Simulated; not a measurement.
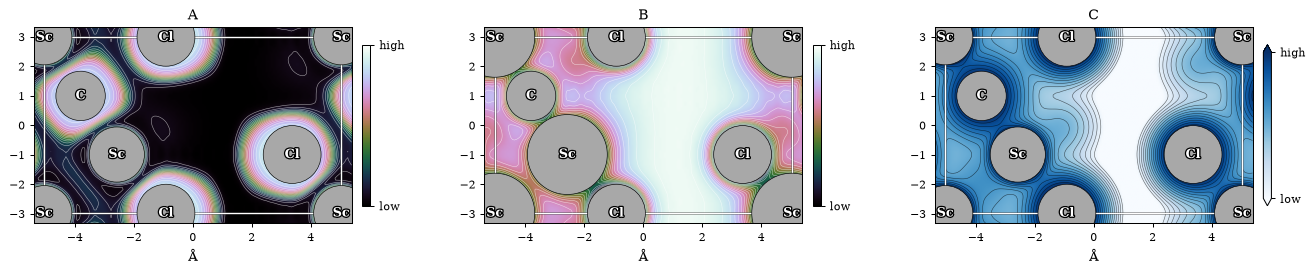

Sc2CCl2: 3 fields on the (110) plane of the conventional cell, with unlabelled colour scales. Grey discs cover the atomic cores.

Space group P-3m1; a cell that goes back to a database of computed crystals (as listed there, or changed since), not necessarily the ambient phase.

The calculation used an electronic-structure code, Kohn-Sham DFT of a periodic cell, PBE, built-in PAW.

Question: The panels show electron localisation function, electrostatic potential energy of an electron and valence pseudo-density in some order. Assign them.

Answer: Panel A: electron localisation function. Panel B: electrostatic potential energy of an electron (low next to the atoms, rising into the space between them). Panel C: valence pseudo-density. From the grid: Sc–C (2.34 Å): ρ is about 0.37 e/Å³ halfway; the ELF peaks at about 0.80 in the valence shell of C, 0.7 Å from its nucleus, and is about 0.25 at the midpoint. Sc–Cl (2.59 Å): ρ is about 0.3 e/Å³ halfway; the ELF peaks at about 0.85 in the valence shell of Cl, 0.8 Å from its nucleus, and is about 0.30 at the midpoint.

Run time: the PBE single point behind this (5 atoms in its input) took 2.9 s of wall time on 2 threads of Arm Neoverse V2, with a peak memory of 0.4 GiB. Launch command: `dft run input.yaml --threads 2 --pin off --max-ram 5120MiB --backend cpu --events-out ev --progress --plain --runs-dir out`. The host was shared with other jobs. The program was a development build.
